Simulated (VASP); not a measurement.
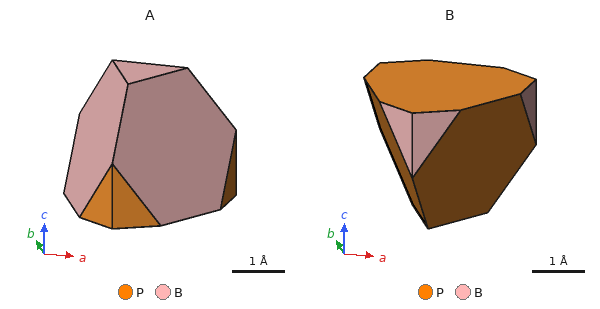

Computed Voronoi cells of the 2 sites of this structure, drawn to one scale and in one orientation; each face has the colour of the neighbour behind it.

BP, space group P6_3mc (No. 186), a = 3.188 Å, b = 3.188 Å, c = 5.290 Å, α = 90.00°, β = 90.00°, γ = 120.00°

```csv
site,Wyckoff,x,y,z
P,2b,0.3333,0.6667,0.3746
B,2b,0.3333,0.6667,0.0004
```

Origin: a cell listed in the Materials Project, as set up for an electronic-structure calculation.

**Which cell belongs to which site?**

A is P (11 faces above 1 % of the solid angle, 11.6 Å³, mostly facing B); B is B (11 faces above 1 % of the solid angle, 11.6 Å³, mostly facing P).

Cost: the PBE single point behind this (4 atoms in its input) needed 41 s (wall time) on one MPI rank of Intel Xeon Platinum 8488C (Sapphire Rapids). Command: `mpirun -np 1 vasp_std > vasp.out`. The host was shared, so the time is rough.
